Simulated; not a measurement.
# ZrSiS (P4/nmm): a series of runs

Aim: see how the results for ZrSiS move with the level of theory and the settings. Levels: RPBE+D4, revPBE+D3(BJ), revPBE+D4. Tasks: relaxation of cell and atoms.

All numbers are computed with an electronic-structure code; they aren't measurements. Logs are shortened: lines on timing, memory, paths and dates and some standing lists are left out, and cuts for length are marked.

**1. The structure**

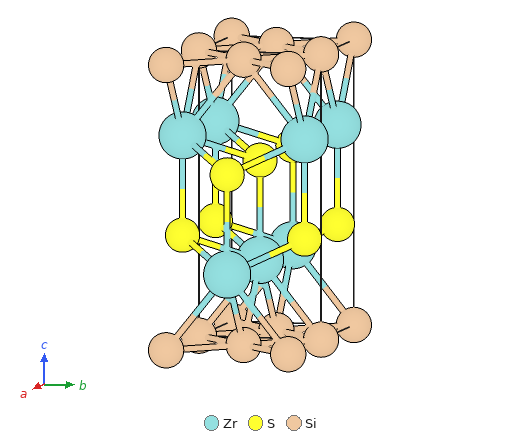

The structure, seen slightly off an axis (zirconium light teal, sulfur yellow, silicon light orange).

**2. Relaxation of cell and atoms, RPBE+D4**

The input, input.yaml:

```yaml
crystal:
  lattice:
    - [3.544, 0.0, 0.0]
    - [0.0, 3.544, 0.0]
    - [0.0, 0.0, 8.055]
  atoms:
    - { symbol: Zr, position: [0.5, 0.0, 0.7275] }
    - { symbol: Zr, position: [0.0, 0.5, 0.2725] }
    - { symbol: S, position: [0.5, 0.0, 0.378] }
    - { symbol: S, position: [0.0, 0.5, 0.622] }
    - { symbol: Si, position: [0.5, 0.5, 0.0] }
    - { symbol: Si, position: [0.0, 0.0, 0.0] }
hamiltonian:
  xc: rpbe
  pseudopotentials: { kind: paw }
  dispersion: d4
kpoints:
  mp_grid: { grid: [8, 8, 4] }
scf:
  occupations: { method: fermi_dirac, width: 0.05 }
output:
  forces: true
  stress: true
relax:
  f_tol: 0.01
  max_steps: 40
  cell: { stress_tol: 0.05 }
```

Potentials or basis: built-in PAW.

On the command line:

```
$ dft run input.yaml --threads 2 --pin off --max-ram 5632MiB --backend cpu --events-out ev --progress --plain --runs-dir out
```

The program printed:

```text
Warning: RAYON_NUM_THREADS=2 ignored (pool sized by the plan → 2); use --threads N
Engine: dft, x86_64-unknown-linux-gnu
Pseudopotentials: kind: paw
Pseudopotential: Zr, paw, valence charge 12, recommended cutoff 420 eV (normal), Zr.paw
Pseudopotential: S, paw, valence charge 6, recommended cutoff 420 eV (normal), S.paw
Pseudopotential: Si, paw, valence charge 4, recommended cutoff 420 eV (normal), Si.paw
Functional definition: RPBE
  parameter kappa = 0.804
  parameter beta = 0.06672455060314922
  exchange = rpbe_x(kappa = kappa, mu = beta*pi^2/3)
  correlation = pbe_c(beta = beta)
Crystal: 6 atoms, lattice volume = 101.170 Å³
Basis set: ecut = 420 eV, 1959 PW (Γ), exchange–correlation on 48×48×108 points (8 copies of the dense FFT grid, shifted against one another)
Bands: 28, of which v1, the nominal top of the filled ones, is band 22 counted from 1 (21 counted from 0)
Symmetry: 16 space group operations
Space group: P4/nmm (ITA 129), of the structure as read, at distance tolerance 4.7e-5 Å
k-points: 45 of 256
Non-local potential: Zr, projectors of the file, l = 0: 3, l = 1: 2, l = 2: 2, l = 3: 2
Non-local potential: S, projectors of the file, l = 0: 2, l = 1: 2, l = 2: 2
Non-local potential: Si, projectors of the file, l = 0: 2, l = 1: 2, l = 2: 2
PAW form: soft (Blöchl's): semilocal exchange-correlation on the pseudo side does not see the compensation charge
PAW frozen core: Zr, regenerated for the run's functional, and the local potential with it (the file was generated under x = pbe(κ = 0.804, μ = 0.2195149727645171), c = pbe(β = 0.06672455060314922))
PAW frozen core: S, regenerated for the run's functional, and the local potential with it (the file was generated under x = pbe(κ = 0.804, μ = 0.2195149727645171), c = pbe(β = 0.06672455060314922))
PAW frozen core: Si, regenerated for the run's functional, and the local potential with it (the file was generated under x = pbe(κ = 0.804, μ = 0.2195149727645171), c = pbe(β = 0.06672455060314922))
PAW one-centre angular grid: Zr, 590 points (default); XC on 64 Gauss nodes
PAW one-centre angular grid: S, 110 points (default); XC on 64 Gauss nodes
PAW one-centre angular grid: Si, 110 points (default); XC on 64 Gauss nodes
Initial density: superposition of atomic densities (neutral atoms: chi_scale 0, normalization atom), corrected by the library's trained network
Initial wavefunctions: pseudopotential atomic-orbital guess
Functional: x = rpbe, c = pbe(β = 0.06672455060314922)
SCF iter   1: F=—  HF=-11481.491631 eV  |F-HF|=—  |Δ(HF+E_count)|=         —  Δρ=4.28e-3  dr2=2.09e-2  ethr=1.77e-3  ⟨swp⟩=6.2  Hψ=6005  notcnv=0
preconditioner: auto → Resta (q_TF=auto, 2.375 Å⁻¹)  ε∞=7.5  [insulator: Δε(μ)=0.129 eV  Ē_g=7.674 eV  σ=0.050 eV  W_gap=0.57  n_scr=26 (ndim 8)  ℏωp=19.5 eV  f_vac=0.000  D(μ)=1.08/eV (n_scr^D=2)  ε∞_Penn≈7.5]
SCF iter   2: F=—  HF=-11481.493452 eV  |F-HF|=—  |Δ(HF+E_count)|=   1.82e-3  Δρ=2.27e-3  dr2=2.16e-3  ethr=4.74e-5  ⟨swp⟩=1.5  Hψ=1678  notcnv=0  defer=2
SCF iter   3: F=—  HF=-11481.495939 eV  |F-HF|=—  |Δ(HF+E_count)|=   2.49e-3  Δρ=8.22e-4  dr2=3.01e-4  ethr=4.90e-6  ⟨swp⟩=2.4  Hψ=1963  notcnv=0  defer=2
SCF iter   4: F=—  HF=-11481.496292 eV  |F-HF|=—  |Δ(HF+E_count)|=   3.53e-4  Δρ=6.22e-5  dr2=3.58e-6  ethr=6.84e-7  ⟨swp⟩=2.5  Hψ=2096  notcnv=0  defer=2
SCF iter   5: F=—  HF=-11481.496523 eV  |F-HF|=—  |Δ(HF+E_count)|=   2.31e-4  Δρ=1.37e-5  dr2=2.73e-7  ethr=8.14e-9  ⟨swp⟩=2.0  Hψ=2046  notcnv=0  defer=2
SCF iter   6: F=-11481.496523 eV  HF=-11481.496523 eV  |F-HF|=3.60e-10  |Δ(HF+E_count)|=   1.57e-7  Δρ=2.72e-6  dr2=1.13e-8  ethr=2.27e-10  ⟨swp⟩=4.0  Hψ=4361  notcnv=0
SCF 1 converged in 6 iterations: F = -11481.496523 eV  dr2 = 1.13e-8
[... 56 lines left out ...]
SCF iter   5: F=-11481.520310 eV  HF=-11481.520310 eV  |F-HF|=2.18e-11  |Δ(HF+E_count)|=  1.00e-10  Δρ=2.08e-7  dr2=5.60e-11  ethr=1.00e-12  ⟨swp⟩=4.0  Hψ=4253  notcnv=0
SCF 6 converged in 5 iterations: F = -11481.520310 eV  dr2 = 5.60e-11
relax step   6: F+E_penalty+E_count = -11481.52030993 eV  Δ(F+E_penalty+E_count) = +2.631e-4 eV  max|allowed force component| = 7.023e-3 eV/Å  Δτ_max = 0.0000 Å  P = +0.015 GPa  Ω = 99.270 Å³  stress off target by 2.71e-2 GPa  SCF on the basis re-selected at this cell (its energy is not comparable with the rows above)  (5 SCF iters)
basis re-selected at this cell: Δ(F+E_penalty+E_count) = +2.631e-4 eV, ΔP = -0.002 GPa vs the last step (what re-selecting the basis moved, of the pressure what is left beyond the Pulay correction that the steps carried, after the strain that the cell walked since its last selection, with what the two solves' SCF thresholds leave and, on support functions, any second-order correction that the steps lacked; it is no measure of the basis error at this ecutwfc). This SCF's stress stands 2.71e-2 GPa from its target on what of the cell is left free (relax.cell.stress_tol is 5.00e-2 GPa) and its largest allowed force component is 7.02e-3 eV/Å (relax.f_tol is 1.00e-2 eV/Å): within both
SCF converged after 5 iterations
Free energy (F): -11481.520310 eV
Harris-Foulkes:  -11481.520310 eV  (|F-HF|=2.18e-11)
Internal energy: -11481.512379 eV  (E = F + TS)
E sigma→0 (E₀):  -11481.516345 eV
Entropy (-TS):   -0.007930 eV (-1.322 meV/atom)
Fermi energy:    13.272024 eV
--- Per-component energies (eV) ---
  E_band       = -110.352869
  E_kinetic    = 972.592455
  E_local      = -1574.862980  (includes V_loc(G=0)·N_el)
  E_nonlocal   = 262.080072
  E_hartree    = 530.915775
  E_xc         = -636.310482
  E_vxc        = -660.075198  (∫ρ·V_xc dr)
  E_paw        = -8158.930713  (= ΣΔE_a)
  E_vpaw       = -171.918591  (= ΣTr[D̂ρ^β])
  E_aug_tail   = 0.000066  (compensation charges beyond the density's cutoff)
  E_ewald      = -2872.339286
  E_disp       = -4.380929  (pairwise vdW)
  E_core_change = -0.276357  (= ΣΔE_core)
  E_smearing   = -0.007930  (= −TS)
  E_closure    = -0.000000  (closes the sum)
  Σ components = -11481.520310   (vs F -11481.520310, Δ=0.00e0)
--- Forces (eV/Å), atoms counted from 1 ---
  atom   1  Zr     0.00000000     0.00000000     0.00238394
  atom   2  Zr     0.00000000     0.00000000    -0.00238394
  atom   3  S      0.00000000     0.00000000     0.00702330
  atom   4  S      0.00000000     0.00000000    -0.00702330
  atom   5  Si     0.00000000     0.00000000     0.00000000
  atom   6  Si     0.00000000     0.00000000     0.00000000
  max |Σ_I F_I| component: 2.60e-18 eV/Å
--- Stress (GPa, compression-positive) ---
        0.008943       0.000000       0.000000
        0.000000       0.008943       0.000000
        0.000000       0.000000       0.027100
  P = ⅓ Tr σ = 0.0150 GPa (0.150 kbar)
--- Relaxed structure (5 steps of the walk, 4 accepted, 1 SCFs on fresh bases) ---
  F+E_penalty+E_count = -11481.52030993 eV   max|allowed force component| = 7.023e-3 eV/Å   (the final SCF, on the basis selected at the relaxed cell)
  cell:  # Å, volume = 99.2699 Å³
    - [3.51682252319316, -1.4648164499088833e-34, 0.0]
    - [-1.4648164499088833e-34, 3.51682252319316, 0.0]
    - [0.0, 0.0, 8.02632290796853]
  atoms:
    - { symbol: Zr, position: [0.49999999999999994, 2.256568820568366e-36, 0.7299907242595698] }
    - { symbol: Zr, position: [-4.0899066051183274e-35, 0.49999999999999994, 0.27000927574043004] }
    - { symbol: S, position: [0.49999999999999994, -2.491512904042536e-35, 0.3786715896834236] }
    - { symbol: S, position: [6.831842261663917e-35, 0.49999999999999994, 0.6213284103165763] }
    - { symbol: Si, position: [0.49999999999999994, 0.49999999999999994, 7.178661187572141e-20] }
    - { symbol: Si, position: [-4.100520549595278e-35, 2.2565688205683672e-36, 7.178661187572141e-20] }
```

It took 18 s on 2 threads of Intel Xeon Platinum 8488C (Sapphire Rapids), shared host; peak memory 0.49 GiB.

Results:

* Free energy: -11481.5203 eV
* Relaxed volume: 16.54 Å³/atom
* Relaxed cell: a = 3.517 Å, b = 3.517 Å, c = 8.026 Å, α = 90.00°, β = 90.00°, γ = 90.00°
* Space group after relaxing (to 0.05 Å): P4/nmm (No. 129)
* Energy gained by relaxing: 4.0 meV/atom
* Ionic steps: 5
* Pressure after relaxing: 0.0 GPa
* Largest force after relaxing: 0.007 eV/Å

Forces in eV/Å, atoms in the order of the input:
```
Zr   0.000  0.000  0.002
Zr   0.000  0.000 -0.002
S    0.000  0.000  0.007
S    0.000  0.000 -0.007
Si   0.000  0.000  0.000
Si   0.000  0.000  0.000
```

The path:
```
step  energy change (eV)  largest force (eV/Å)  volume (Å³)
   1              0.0000                0.3477       101.17
   2             -0.0235                0.0768        99.22
   3             -0.0240                0.0132        99.33
   4             -0.0240                0.0070        99.27
   5             -0.0238                0.0070        99.27
```

Final structure:
```cif
data_structure
_symmetry_space_group_name_H-M 'P 1'
_symmetry_Int_Tables_number 1
_cell_length_a 3.5168
_cell_length_b 3.5168
_cell_length_c 8.0263
_cell_angle_alpha 90.000
_cell_angle_beta 90.000
_cell_angle_gamma 90.000
_cell_volume 99.27
loop_
_atom_site_label
_atom_site_type_symbol
_atom_site_fract_x
_atom_site_fract_y
_atom_site_fract_z
_atom_site_occupancy
Zr1 Zr 0.50000 0.00000 0.72999 1
Zr2 Zr 0.00000 0.50000 0.27001 1
S1 S 0.50000 0.00000 0.37867 1
S2 S 0.00000 0.50000 0.62133 1
Si1 Si 0.50000 0.50000 0.00000 1
Si2 Si 0.00000 0.00000 0.00000 1
```

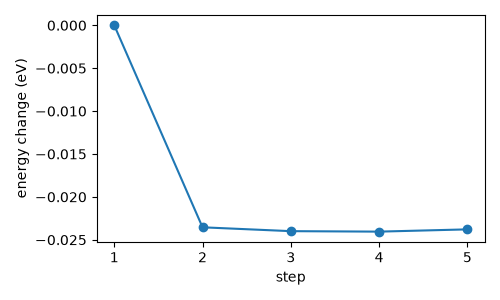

Energy along the run.

Caveat: the plane-wave basis is chosen anew once the cell has moved, so the energies of steps on either side of that aren't comparable; the PAW data sets come from PBE, with cores solved anew for the run's functional, which leaves a small shift of forces and pressure.

**3. Relaxation of cell and atoms, revPBE+D3(BJ)**

Edit input.yaml of step 2 so:

```diff
@@ -13,5 +13,5 @@
 hamiltonian:
-  xc: rpbe
+  xc: revpbe
   pseudopotentials: { kind: paw }
-  dispersion: d4
+  dispersion: d3bj
 kpoints:
```

Potentials or basis: built-in PAW.

On the command line:

```
$ dft run input.yaml --threads 2 --pin off --max-ram 5632MiB --backend cpu --events-out ev --progress --plain --runs-dir out
```

Run time: 20 s. Hardware: 2 threads of Intel Xeon Platinum 8488C (Sapphire Rapids), shared host; peak memory 0.49 GiB.

Results (log left out):

```yaml
Free_energy: -11475.2149 eV
Relaxed_volume: 16.26 Å³/atom
Relaxed_cell: a = 3.494 Å, b = 3.494 Å, c = 7.990 Å, α = 90.00°, β = 90.00°, γ = 90.00°
Space_group_after_relaxing_to_0.05_Å: P4/nmm (No. 129)
Energy_gained_by_relaxing: 11.2 meV/atom
Ionic_steps: 6
Pressure_after_relaxing: 0.0 GPa
```

The path:
| step | energy change (eV) | largest force (eV/Å) | volume (Å³) |
| --- | --- | --- | --- |
| 1 | 0.0000 | 0.3550 | 101.17 |
| 2 | -0.0666 | 0.0954 | 97.71 |
| 3 | -0.0677 | 0.0276 | 97.49 |
| 4 | -0.0678 | 0.0229 | 97.59 |
| 5 | -0.0678 | 0.0005 | 97.54 |
| 6 | -0.0673 | 0.0006 | 97.54 |

Final structure:
```
CELL_PARAMETERS angstrom
3.49413 0.00000 0.00000
0.00000 3.49413 0.00000
0.00000 0.00000 7.98956
ATOMIC_POSITIONS crystal
Zr 0.50000 0.00000 0.72968
Zr 0.00000 0.50000 0.27032
S 0.50000 0.00000 0.37971
S 0.00000 0.50000 0.62029
Si 0.50000 0.50000 0.00000
Si 0.00000 0.00000 0.00000
```

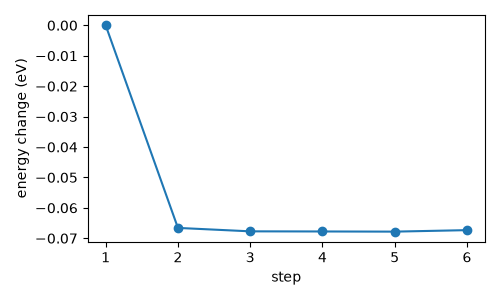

Energy along the run.

Caveat: the plane-wave basis is chosen anew once the cell has moved, so the energies of steps on either side of that aren't comparable; the PAW data sets come from PBE, with cores solved anew for the run's functional, which leaves a small shift of forces and pressure.

**4. Relaxation of cell and atoms, revPBE+D4**

Edit input.yaml of step 3 so:

```diff
@@ -15,3 +15,3 @@
   pseudopotentials: { kind: paw }
-  dispersion: d3bj
+  dispersion: d4
 kpoints:
```

On the command line:

```
$ dft run input.yaml --threads 2 --pin off --max-ram 5632MiB --backend cpu --events-out ev --progress --plain --runs-dir out
```

It took 18 s on 2 threads of Intel Xeon Platinum 8488C (Sapphire Rapids), shared host; peak memory 0.5 GiB.

It converged, with:

| Property | Result |
| --- | --- |
| Free energy | -11473.4694 eV |
| Relaxed volume | 16.58 Å³/atom |
| Relaxed cell | a = 3.518 Å, b = 3.518 Å, c = 8.039 Å, α = 90.00°, β = 90.00°, γ = 90.00° |
| Space group after relaxing (to 0.05 Å) | P4/nmm (No. 129) |
| Energy gained by relaxing | 3.3 meV/atom |
| Ionic steps | 6 |
| Pressure after relaxing | 0.0 GPa |

Step by step:
```csv
step,energy change (eV),largest force (eV/Å),volume (Å³)
1,0.0000,0.3296,101.17
2,-0.0198,0.0752,99.39
3,-0.0201,0.0232,99.54
4,-0.0202,0.0152,99.50
5,-0.0202,0.0001,99.51
6,-0.0200,0.0001,99.51
```

Final structure:
```
Zr S Si
1.0
     3.51825    0.00000    0.00000
     0.00000    3.51825    0.00000
     0.00000    0.00000    8.03883
Zr S Si
2 2 2
Direct
  0.50000 0.00000 0.73006
  0.00000 0.50000 0.26994
  0.50000 0.00000 0.37855
  0.00000 0.50000 0.62145
  0.50000 0.50000 0.00000
  0.00000 0.00000 0.00000
```

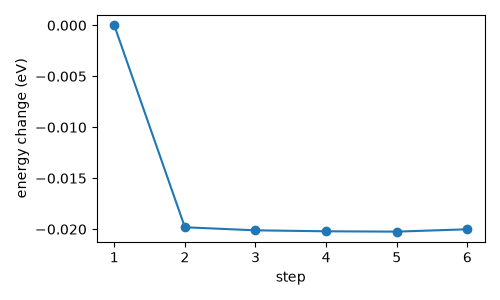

Energy along the run.

Caveat: the plane-wave basis is chosen anew once the cell has moved, so the energies of steps on either side of that aren't comparable; the PAW data sets come from PBE, with cores solved anew for the run's functional, which leaves a small shift of forces and pressure.

**5. Summary**

```tsv
level	pressure (GPa)	relaxed volume (Å³/atom)
RPBE+D4	0.0	16.54
revPBE+D3(BJ)	0.0	16.26
revPBE+D4	0.0	16.58
```

Alike in all rows: task relaxation of cell and atoms; potentials or basis built-in PAW; no spin polarisation; cell relaxed; k mesh 8 × 8 × 4; cutoff (eV) 420; smearing fermi-dirac 0.05 eV.

Caveats: the plane-wave basis is chosen anew once the cell has moved, so the energies of steps on either side of that aren't comparable; the PAW data sets come from PBE, with cores solved anew for the run's functional, which leaves a small shift of forces and pressure.

Total energies depend on the potentials used, so only differences within one code and one set of settings carry meaning.
